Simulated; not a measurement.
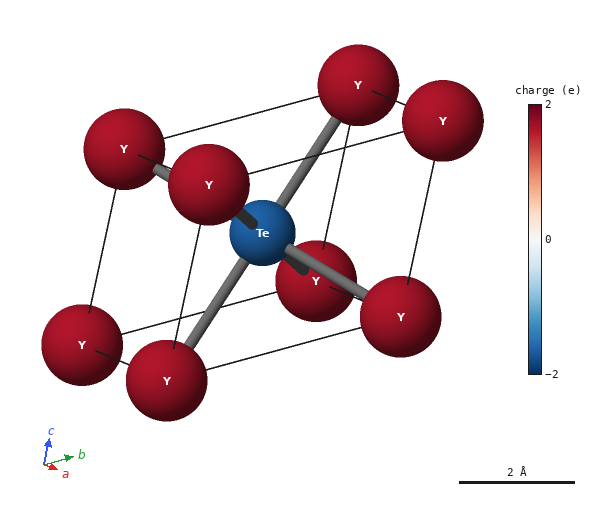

Shown here is a ball-and-stick view of the crystal, taken slightly off an axis. One simulation cell is framed, with atoms on its boundary repeated. The atoms of this YTe cell are coloured by their Bader charge.

Setup: DFT, PAW plane waves, r2SCAN; plane-wave cutoff 500 eV, k-mesh 10×10×10, Fermi-Dirac smearing of 0.1 eV, no spin polarisation.

Q: Which element is the most positive, and which the most negative?

A: Most positive: Y; most negative: Te. Charges: about Y +1.6 e; Te -1.6 e.

Its origin is a structure as deposited in the Crystallography Open Database, scaled to 96.3 % of the listed volume. The picture shows the end point of a geometry optimisation with DFT, PAW plane waves, r2SCAN.

Time and hardware: the run behind this (2 atoms in its input) took 44 s of wall time on 2 threads of Arm Neoverse N1, with a peak memory of 0.54 GiB. The host was shared, so the time is rough. The program was a development build.
